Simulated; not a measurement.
A series of calculations on HfO$_{2}$

## 1. Relaxation

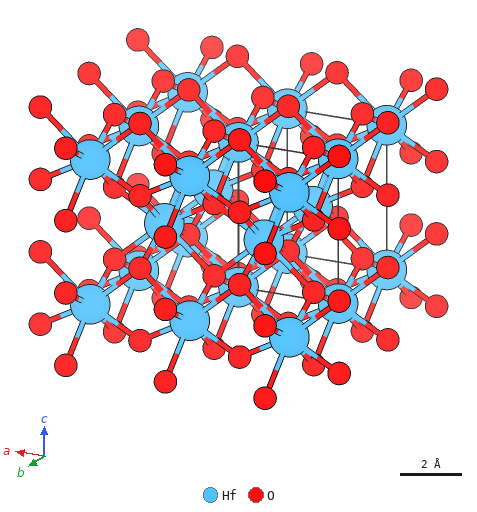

Starting structure of crystalline HfO₂ (set up in P4_2/nmc). A ball-and-stick model of the cell of the calculation, repeated 2 × 2 × 1 with one cell outlined, seen from a free direction.

Case: biaxial strain in the a-b plane of +3.0 %; c and atoms relaxed.

Computed with DFT r2SCAN, scalar-relativistic, plane waves, PAW.

Input file:
```yaml
crystal:
  lattice:
    - [3.6841290612, 0.0, 0.0]
    - [0.0, 3.6841290612, 0.0]
    - [0.0, 0.0, 5.109025819]
  atoms:
    - { symbol: Hf, position: [0.5, 0.5, 0.5] }
    - { symbol: Hf, position: [0.0, 0.0, 0.0] }
    - { symbol: O, position: [0.0, 0.5, 0.6942014768] }
    - { symbol: O, position: [0.5, 0.0, 0.8057985232] }
    - { symbol: O, position: [0.5, 0.0, 0.3057985232] }
    - { symbol: O, position: [0.0, 0.5, 0.1942014768] }
basis:
  ecutwfc: 500
kpoints:
  mp_grid: { grid: [6, 6, 6] }
hamiltonian:
  xc: r2scan
scf:
  occupations: { method: gaussian, width: 0.02 }
output:
  forces: true
  stress: true
  eigenvalues: true
relax:
  adjacent_minimum: "off"
  f_tol: 0.008
  max_steps: 40
  cell: { stress_tol: 0.015, fix: [a, b, gamma] }
```

Launched with:
```bash
dft run input.yaml --threads 1 --pin off --max-ram 2560MiB --backend cpu --events-out ev --progress --plain --runs-dir out
```

Q: Predict the outcome.

A: The energy falls by 0.6 meV per atom in 3 accepted moves (4 points after the start). Largest force component: 0.0071 eV/Å at the start, 0.0049 eV/Å at the end. The pressure goes from −10.28 to −11.12 GPa. At 1 point the geometry stayed and the basis and grid were re-selected for the new cell (energy shift of less than 0.05 meV per atom at most each time). The largest moves relative to the cell, 0.011 Å, are those of O3, O4, O5 and O6. O4 goes along +c. Hf stays in place. The volume changes by +0.7 %, with a = b unchanged at 3.684 Å, c 5.109 → 5.144 Å (+0.7 %). Some distances before and after: Hf1–O4 2.415 → 2.430 Å. The space group stays P4_2/nmc (No. 137).

History of the run:

```tsv
step	E − E(0), meV/atom	largest force component, eV/Å	pressure, GPa	volume, Å³/atom	note
0	0.00	0.0071	-10.28	11.557	
1	-0.13	0.0654	-12.03	11.670	
2	-0.43	0.0343	-11.28	11.625	
3	-0.52	0.0050	-11.12	11.636	
4	-0.56	0.0049	-11.12	11.636	same geometry, new basis
```

## 2. Relaxation

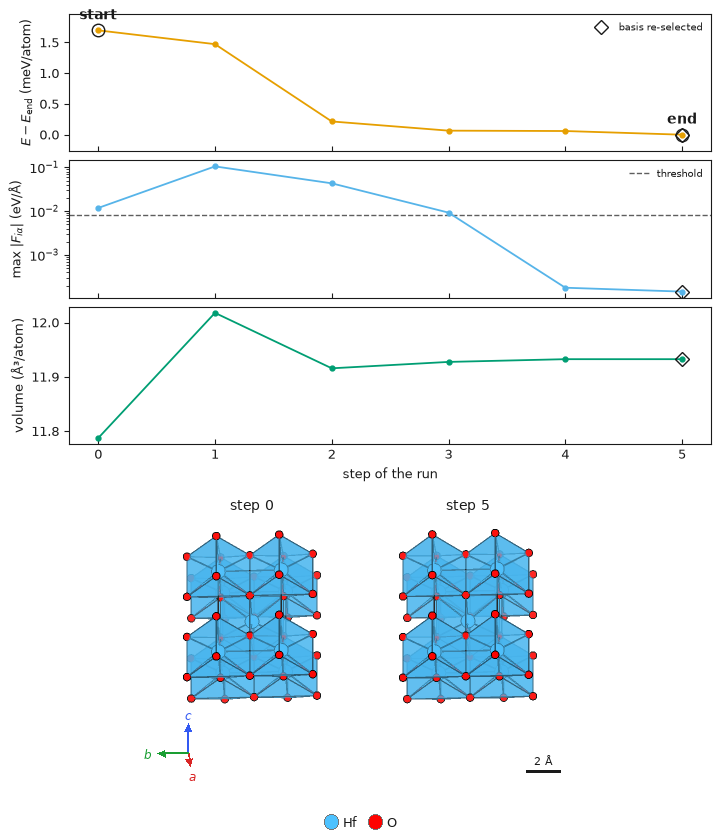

First and last geometry of a relaxation of crystalline HfO₂ (set up in P4_2/nmc), with the history of the run. A polyhedral model of the cell of the calculation, seen from a free direction.

Case: biaxial strain in the a-b plane of +4.5 %; c and atoms relaxed.

Theory: DFT r2SCAN, scalar-relativistic, plane waves, PAW. Settings: plane-wave cutoff 500 eV; k-point mesh 6 × 6 × 6; occupations gaussian; smearing width 0.02 eV; no spin polarisation; cell relaxed at fixed a, b, gamma; force threshold 0.008 eV/Å; at most 40 steps.

> Did the run converge, and what did it change?

It converged. Over 4 accepted moves (5 points after the start) the energy falls by 1.7 meV per atom. Largest force component: 0.012 eV/Å at the start, 0.00015 eV/Å at the end. The pressure goes from −14.33 to −15.84 GPa. At 1 point the geometry stayed and the basis and grid were re-selected for the new cell (energy shift of 0.1 meV per atom at most each time). The largest moves relative to the cell, 0.016 Å, are those of O atoms. Hf stays in place. The drawn cell changes as follows: a = b unchanged at 3.738 Å, c 5.062 → 5.125 Å (+1.2 %); the volume changes by +1.2 %. Among the contacts that change: Hf–O 2.434 → 2.457 Å. The space group stays P4_2/nmc (No. 137). Cost: 49 s on 1 thread of Intel(R) Xeon(R) 6975P-C (Granite Rapids), on a shared host, peak memory 0.62 GiB.

| step | E − E(0), meV/atom | largest force component, eV/Å | pressure, GPa | volume, Å³/atom | note |
| --- | --- | --- | --- | --- | --- |
| 0 | 0.00 | 0.0119 | -14.33 | 11.787 |  |
| 1 | -0.22 | 0.1056 | -17.53 | 12.018 |  |
| 2 | -1.48 | 0.0433 | -16.08 | 11.916 |  |
| 3 | -1.63 | 0.0093 | -15.87 | 11.928 |  |
| 4 | -1.64 | 0.0002 | -15.83 | 11.933 |  |
| 5 | -1.70 | 0.0001 | -15.84 | 11.933 | same geometry, new basis |

## 3. A change

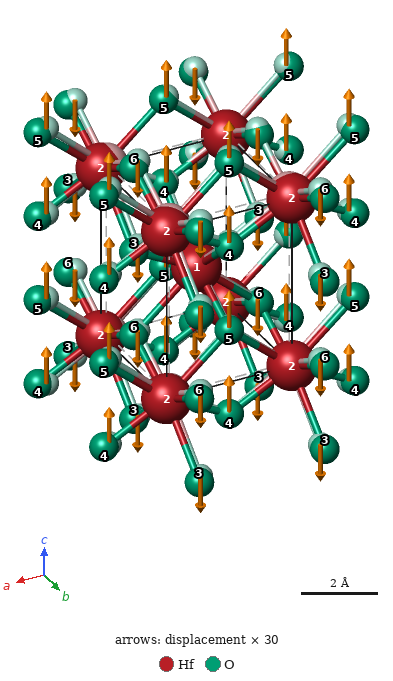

Crystalline HfO2 (set up in P4_2/nmc), drawn pale, and a changed version of it, drawn solid. The orange arrows show how the atoms are displaced (without the part that the change of the cell carries along), magnified 30 times. Style: ball-and-stick. Shown: the cell of the calculation, from a free direction.

Computed with an electronic-structure code, DFT r2SCAN, scalar-relativistic, plane waves, PAW. Settings: plane-wave cutoff 500 eV; k-point mesh 6 × 6 × 6; occupations gaussian; smearing width 0.02 eV; no spin polarisation.

What was done to the structure, and with what result?

Answer. Biaxial strain in the a–b plane, +4.5 %, is applied. The c axis and the atoms are relaxed. It costs 79.3 meV per atom. The pressure goes from 0.0 to −15.8 GPa. The principal stresses (compression positive) are 0.0 GPa along c and −23.8 GPa across it. Cell: a = b 3.577 → 3.738 Å (+4.5 %), c 5.203 → 5.125 Å (−1.5 %). Volume +7.6 %. The largest moves relative to the cell, 0.038 Å, are those of O3, O4, O5 and O6. O6 goes along −c. Hf stays in place. Near-neighbour distances before and after: Hf–O 2.387 → 2.457 Å, Hf–O 2.059 → 2.104 Å. The space group stays P4_2/nmc (No. 137).
